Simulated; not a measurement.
## Run report: WO₃, band-structure calculation

System: WO₃ (Pm-3m, 4 atoms in the cell).
Method: DFT, PBE, plane waves, PAW, no spin polarisation.

The structure derives from a Materials Project entry. The geometry comes from this level: r2SCAN (a point of a series of strains). It belongs to a series of runs on one base structure; here: hydrostatic strain -2.1%. Figures and captions count atoms from 1; the log counts them from 0 in places.

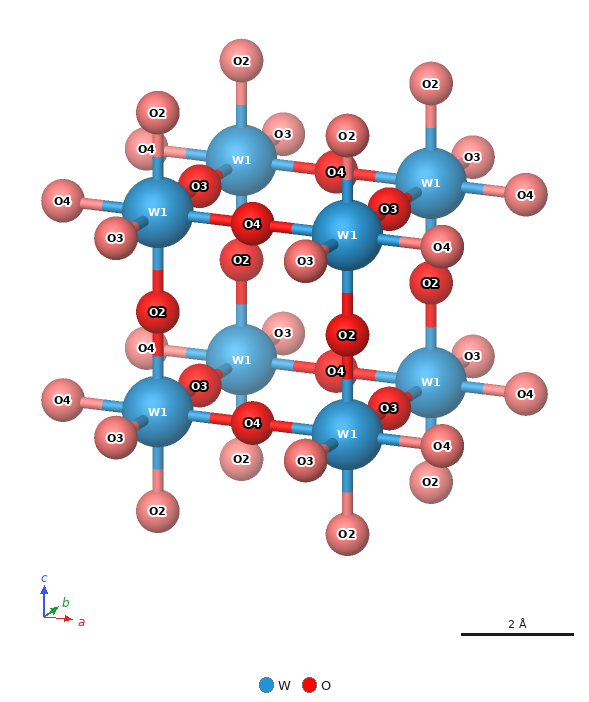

*The structure as given in the input (ball-and-stick view of the cell of the calculation, seen slightly off an axis; neighbours outside the cell are drawn fainter; atoms are numbered from 1 in the order of the input).*

Near neighbours in the crystal (not all of them lie inside the picture): W has 6 O at 1.86 Å; O has 2 W at 1.86 Å.

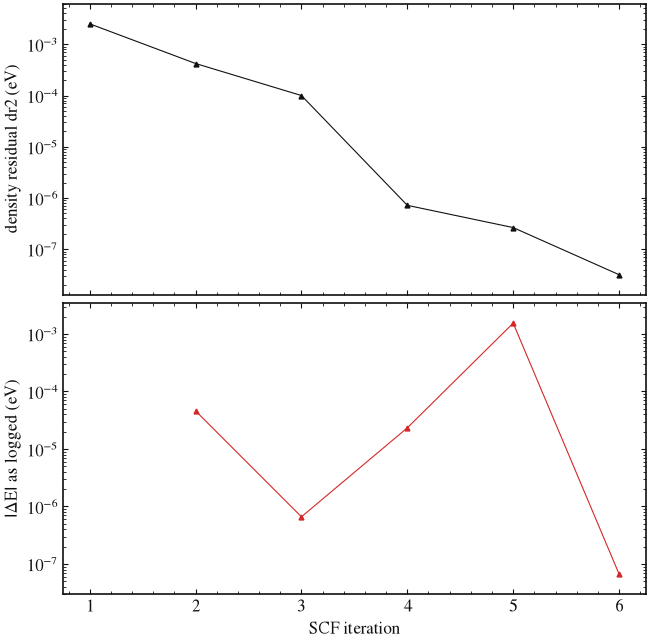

*Convergence of the self-consistent field: density residual dr2 and size of the energy change against the SCF iteration.*

The residual falls at every step.

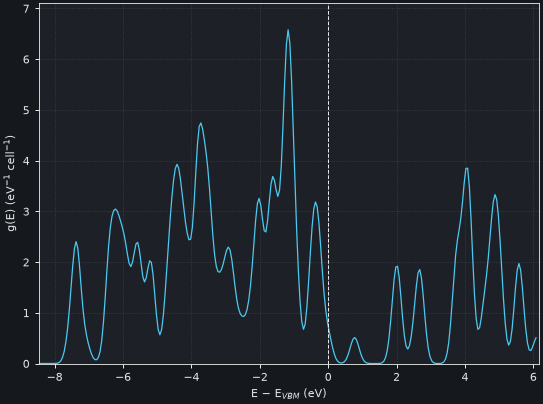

*Density of states (the curve is built from the levels of the k mesh with Gaussians 0.3 eV wide, which also blur the band edges), with energies from the valence-band top.*

There is a gap of 0.74 eV on the k-point mesh. Small ripples come from the finite k-point mesh.

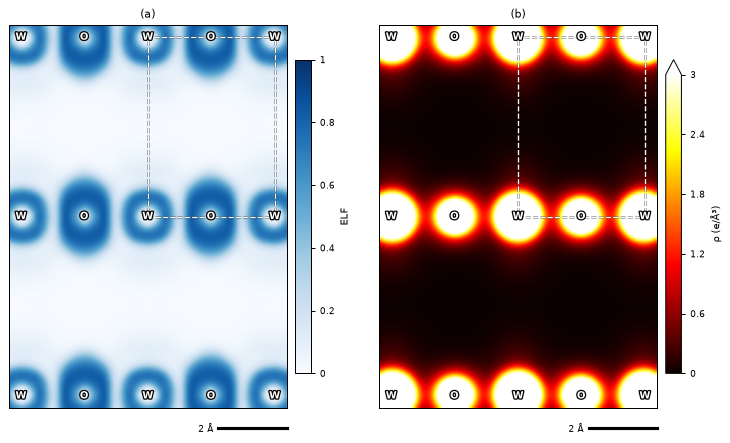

*(a) ELF; (b) valence charge density (pseudo) on the (110) plane of the conventional cell.*

W–O (1.86 Å): ρ at the midpoint is about 1.3 e/Å³; the ELF peaks at about 0.85 in the valence shell of O, 0.6 Å from its nucleus, and drops to about 0.25 between the two atoms. Away from the nuclei the density in this plane falls to 0.002 e/Å³ at its lowest. The strong features right at W lie inside the PAW spheres (semicore, d or f shells) and say nothing about bonding. The fields are those of the smooth PAW valence density.

The input that produced these results follows, with the program's output.

**Input file**
```yaml
crystal:
  lattice:
    - [3.7182237492, 0.0, 0.0]
    - [0.0, 3.7182237492, 0.0]
    - [0.0, 0.0, 3.7182237492]
  atoms:
    - { symbol: W, position: [0.0, 0.0, 0.0] }
    - { symbol: O, position: [0.0, 0.0, 0.5] }
    - { symbol: O, position: [0.0, 0.5, 0.0] }
    - { symbol: O, position: [0.5, 0.0, 0.0] }
kpoints:
  mp_grid: { grid: [6, 6, 6] }
  band_path:
    path: [[0.0, 0.0, 0.0], [0.0, 0.5, 0.0], [0.5, 0.5, 0.0], [0.5, 0.5, 0.5]]
    npoints: 1
hamiltonian:
  xc: pbe
scf:
  occupations: { method: fermi_dirac, width: 0.02 }
  n_extra_bands: 5
output:
  forces: true
  stress: true
  eigenvalues: true
  write_density: true
  write_potential: true
  elf: true
  volumetric_format: npy
```

Launched with:
```bash
dft run input.yaml --threads 4 --pin off --max-ram 4608MiB --backend cpu --events-out ev --progress --plain --runs-dir out
```

**What the program printed**
```
scf.n_extra_bands = 5 over 16 filled bands (N_el = 32.0): the run solves 21 bands
Engine: dft, x86_64-unknown-linux-gnu
Pseudopotentials: kind: paw
Pseudopotential: W, paw, valence charge 14, recommended cutoff 420 eV (normal), W.paw
Pseudopotential: O, paw, valence charge 6, recommended cutoff 420 eV (normal), O.paw
Functional definition: PBE
  parameter kappa = 0.804
  parameter beta = 0.06672455060314922
  exchange = pbe_x(kappa = kappa, mu = beta*pi^2/3)
  correlation = pbe_c(beta = beta)
Crystal: 4 atoms, lattice volume = 51.405 Å³
Basis set: ecut = 420 eV, 1021 PW (Γ), exchange–correlation on 50×50×50 points (8 copies of the dense FFT grid, shifted against one another)
Bands: 21, of which v1, the nominal top of the filled ones, is band 16 counted from 1 (15 counted from 0)
Symmetry: 48 space group operations
Space group: Pm-3m (ITA 221), of the structure as read, at distance tolerance 3.7e-5 Å
k-points: 20 of 216
Non-local potential: W, projectors of the file, l = 0: 3, l = 1: 2, l = 2: 2, l = 3: 1
Non-local potential: O, projectors of the file, l = 0: 2, l = 1: 2, l = 2: 1
PAW form: soft (Blöchl's): semilocal exchange-correlation on the pseudo side does not see the compensation charge
PAW one-centre angular grid: W, 590 points (default); XC on 64 Gauss nodes
PAW one-centre angular grid: O, 110 points (default); XC on 64 Gauss nodes
Initial density: superposition of atomic densities (neutral atoms: chi_scale 0, normalization atom), corrected by the library's trained network
Initial wavefunctions: pseudopotential atomic-orbital guess
Functional: x = pbe(κ = 0.804, μ = 0.2195149727645171), c = pbe(β = 0.06672455060314922)
SCF iter   1: F=—  HF=-12087.935310 eV  |F-HF|=—  |Δ(HF+E_count)|=         —  Δρ=3.77e-3  dr2=2.51e-3  ethr=1.77e-3  ⟨swp⟩=6.0  Hψ=2111  notcnv=0
preconditioner: auto → Resta (q_TF=auto, 2.521 Å⁻¹)  ε∞=4.8  [insulator: Δε(μ)=0.772 eV  Ē_g=12.941 eV  σ=0.020 eV  W_gap=1.00  n_scr=18 (ndim 8)  ℏωp=25.4 eV  f_vac=0.187  D(μ)=0.00/eV (n_scr^D=0)  ε∞_Penn≈4.8]
SCF iter   2: F=—  HF=-12087.935356 eV  |F-HF|=—  |Δ(HF+E_count)|=   4.59e-5  Δρ=1.84e-3  dr2=4.22e-4  ethr=7.83e-6  ⟨swp⟩=2.1  Hψ=869  notcnv=0  defer=16
SCF iter   3: F=—  HF=-12087.935355 eV  |F-HF|=—  |Δ(HF+E_count)|=   6.61e-7  Δρ=8.72e-4  dr2=1.00e-4  ethr=1.32e-6  ⟨swp⟩=2.0  Hψ=597  notcnv=0  defer=16
SCF iter   4: F=—  HF=-12087.935379 eV  |F-HF|=—  |Δ(HF+E_count)|=   2.33e-5  Δρ=5.45e-5  dr2=7.20e-7  ethr=3.13e-7  ⟨swp⟩=2.7  Hψ=609  notcnv=0  defer=16
SCF iter   5: F=—  HF=-12087.936920 eV  |F-HF|=—  |Δ(HF+E_count)|=   1.54e-3  Δρ=3.78e-5  dr2=2.65e-7  ethr=2.25e-9  ⟨swp⟩=3.0  Hψ=805  notcnv=0  defer=16
SCF iter   6: F=-12087.936920 eV  HF=-12087.936920 eV  |F-HF|=1.51e-8  |Δ(HF+E_count)|=   6.69e-8  Δρ=1.29e-5  dr2=3.19e-8  ethr=3.13e-10  ⟨swp⟩=11.9  Hψ=2800  notcnv=0
SCF 1 converged in 6 iterations: F = -12087.936920 eV  dr2 = 3.19e-8
  greatest PAW one-centre occupation: 1.000 electrons in one spin orbital (limit 2), on the W atom at site 0 (counted from 0), in its partial waves of l = 0
NSCF: frozen V_eff on 4 k-points
SCF converged after 6 iterations
Free energy (F): -12087.936920 eV
Harris-Foulkes:  -12087.936920 eV  (|F-HF|=1.51e-8)
Internal energy: -12087.936920 eV  (E = F + TS)
E sigma→0 (E₀):  -12087.936920 eV
Fermi energy:    7.416439 eV
--- Per-component energies (eV) ---
  E_band       = -322.063489
  E_kinetic    = 979.845826
  E_local      = -2663.474634  (includes V_loc(G=0)·N_el)
  E_nonlocal   = 141.780720
  E_hartree    = 985.918621
  E_xc         = -487.643431
  E_vxc        = -520.106000  (∫ρ·V_xc dr)
  E_paw        = -9036.921261  (= ΣΔE_a)
  E_vpaw       = -231.959506  (= ΣTr[D̂ρ^β])
  E_aug_tail   = 0.007595  (compensation charges beyond the density's cutoff)
  E_ewald      = -2007.450356
  E_smearing   = -0.000000  (= −TS)
  E_closure    = 0.000000  (closes the sum)
  Σ components = -12087.936920   (vs F -12087.936920, Δ=0.00e0)
--- Forces (eV/Å), atoms counted from 1 ---
  atom   1  W     -0.00000000     0.00000000     0.00000000
  atom   2  O      0.00000000     0.00000000     0.00000000
  atom   3  O      0.00000000     0.00000000    -0.00000000
  atom   4  O     -0.00000000    -0.00000000    -0.00000000
  max |Σ_I F_I| component: 8.09e-30 eV/Å
--- Stress (GPa, compression-positive) ---
       24.237951       0.000000       0.000000
        0.000000      24.237951       0.000000
        0.000000       0.000000      24.237951
  P = ⅓ Tr σ = 24.2380 GPa (242.380 kbar)
--- Band table (eV; the first three rows and the last of 20) ---
  k-point 0: bands = ["-67.4582", "-31.7786", "-31.7786", "-31.7786", "-11.7327", "-10.9261", "-10.9261", "3.9286", "3.9286", "3.9286", "5.7434", "5.7434", "5.7434", "5.9966", "5.9966", "5.9966", "7.7786", "7.7786", "7.7786", "13.5161", "13.5161"]
  k-point 1: bands = ["-67.4581", "-31.8042", "-31.7773", "-31.7773", "-11.6013", "-10.9196", "-10.6721", "3.0133", "3.8262", "3.8262", "5.0410", "5.0410", "5.1696", "5.6577", "5.9296", "5.9296", "7.7947", "9.0244", "9.0244", "13.5197", "14.4027"]
  k-point 2: bands = ["-67.4579", "-31.8550", "-31.7745", "-31.7745", "-11.4664", "-10.9065", "-9.9048", "0.8168", "3.4391", "3.4391", "4.5071", "4.5071", "4.5520", "5.4888", "5.9346", "5.9346", "7.8270", "10.7856", "10.7856", "13.5268", "15.5282"]
  k-point 19: bands = ["-67.4572", "-31.8683", "-31.8683", "-31.8683", "-9.3001", "-9.3001", "-9.3001", "-0.4999", "-0.4999", "0.3258", "1.2056", "1.2056", "1.2056", "7.0405", "7.0405", "7.0405", "13.1653", "13.1653", "13.1653", "16.0902", "20.9342"]
```

**File bands.tsv**
```
# k_distance	band_0	band_1	band_2	band_3	band_4	band_5	band_6	band_7	band_8	band_9	band_10	band_11	band_12	band_13	band_14	band_15	band_16	band_17	band_18	band_19	band_20
# fermi_ev = 7.416439
# lock_threshold_ev = 1e-6
# [0, 0, 0] at k_distance = 0.000000
# [0, 0.5, 0] at k_distance = 0.844918
# [0.5, 0.5, 0] at k_distance = 1.689835
# [0.5, 0.5, 0.5] at k_distance = 2.534753
# levels_relative_to = fermi_ev
# free_energy_ev = -12087.936920
# largest_residual_norms_ev = 4.696e-4 1.332e-4 1.694e-4 1.894e-4 7.887e-4 7.604e-4 1.074e-3 9.090e-4 9.107e-4 1.529e-3 9.059e-4 1.081e-3 1.265e-3 5.080e-4 1.219e-3 1.586e-3 1.089e-3 1.013e-3 1.459e-3 1.232e-3 1.262e-3
0.000000	-74.874615	-39.195064	-39.195064	-39.195064	-19.149116	-18.342530	-18.342530	-3.487827	-3.487827	-3.487827	-1.673032	-1.673032	-1.673032	-1.419814	-1.419814	-1.419814	0.362170	0.362170	0.362170	6.099710	6.099711
0.844918	-74.874293	-39.296559	-39.189667	-39.189667	-18.846037	-18.316321	-16.804669	-7.726365	-4.218818	-4.218818	-3.049996	-2.999707	-2.999707	-2.009492	-1.477752	-1.477752	0.426849	4.185283	4.185283	6.113864	9.236416
1.689835	-74.873966	-39.290671	-39.290671	-39.184425	-18.552176	-16.759031	-16.759031	-7.932594	-7.438924	-6.322733	-4.154828	-4.154828	-2.469936	-2.469936	-2.433719	-0.390612	4.211202	4.211202	5.719031	7.739573	10.504530
2.534753	-74.873651	-39.284738	-39.284738	-39.284738	-16.716510	-16.716510	-16.716510	-7.916293	-7.916293	-7.090678	-6.210887	-6.210887	-6.210887	-0.375925	-0.375925	-0.375925	5.748879	5.748879	5.748879	8.673771	13.517769
```

**File rho_z.tsv**
```
# z_ang	rho[e/angstrom^3]
# format = dft-planar-average/11
# lattice	3.718223749	0.000000000	0.000000000
# lattice	0.000000000	3.718223749	0.000000000
# lattice	0.000000000	0.000000000	3.718223749
# sites	4
# site	74	0.000000000	0.000000000	0.000000000
# site	8	0.000000000	0.000000000	1.859111875
# site	8	0.000000000	1.859111875	0.000000000
# site	8	1.859111875	0.000000000	0.000000000
0.000000	1.712138e0
0.148729	1.614036e0
0.297458	1.334289e0
0.446187	9.508815e-1
0.594916	5.963789e-1
0.743645	3.541062e-1
0.892374	2.248016e-1
1.041103	1.785273e-1
1.189832	1.858763e-1
1.338561	2.377796e-1
1.487289	3.291634e-1
1.636018	4.283802e-1
1.784747	4.910334e-1
1.933476	4.910334e-1
2.082205	4.283802e-1
2.230934	3.291634e-1
2.379663	2.377796e-1
2.528392	1.858763e-1
2.677121	1.785273e-1
2.825850	2.248016e-1
2.974579	3.541062e-1
3.123308	5.963789e-1
3.272037	9.508815e-1
3.420766	1.334289e0
3.569495	1.614036e0
```

**File v_z.tsv**
```
# z_ang	v_es[eV]	v_tot[eV]
# format = dft-planar-average/11
# xc	pbe
# density_cutoff_ev	1680
# datasets	W=:simpson_from_first_knot:soft	O=:simpson_from_first_knot:soft
# lattice	3.718223749	0.000000000	0.000000000
# lattice	0.000000000	3.718223749	0.000000000
# lattice	0.000000000	0.000000000	3.718223749
# sites	4
# site	74	0.000000000	0.000000000	0.000000000
# site	8	0.000000000	0.000000000	1.859111875
# site	8	0.000000000	1.859111875	0.000000000
# site	8	1.859111875	0.000000000	0.000000000
0.000000	-1.019558e1	-2.602645e1
0.148729	-9.208958e0	-2.473757e1
0.297458	-6.419897e0	-2.109643e1
0.446187	-2.454695e0	-1.572001e1
0.594916	2.211551e0	-9.307402e0
0.743645	6.122131e0	-3.617816e0
0.892374	8.598610e0	1.244643e-1
1.041103	1.030123e1	2.598160e0
1.189832	1.106288e1	3.808856e0
1.338561	1.076182e1	3.624745e0
1.487289	1.004459e1	2.867579e0
1.636018	9.322269e0	2.094360e0
1.784747	8.845092e0	1.524022e0
1.933476	8.845092e0	1.524022e0
2.082205	9.322269e0	2.094360e0
2.230934	1.004459e1	2.867579e0
2.379663	1.076182e1	3.624745e0
2.528392	1.106288e1	3.808856e0
2.677121	1.030123e1	2.598160e0
2.825850	8.598610e0	1.244643e-1
2.974579	6.122131e0	-3.617816e0
3.123308	2.211551e0	-9.307402e0
3.272037	-2.454695e0	-1.572001e1
3.420766	-6.419897e0	-2.109643e1
3.569495	-9.208958e0	-2.473757e1
```

**Key numbers**

| quantity | value |
| --- | --- |
| outcome | converged |
| space group (tolerance 0.01 Å) | Pm-3m (221) |
| electrons treated | 32 |
| free energy | −12087.9369 eV |
| Fermi energy | 7.416 eV |
| gap on the k-point mesh | 0.74 eV |
| pressure | 24.24 GPa |
| largest force (length of the vector) | under 0.001 eV/Å |
| hardware | 4 threads of Intel Xeon @ 2.50GHz (Skylake/Cascade Lake), 32 GiB of memory available, shared host |
| wall time | 0.76 s (CPU time 2.1 s) |
| peak memory | 0.39 GiB |

**Notes**

Spin–orbit coupling is left out, which matters for W. The cell is under a pressure of 24 GPa at this level, so it is not at its volume of zero pressure.
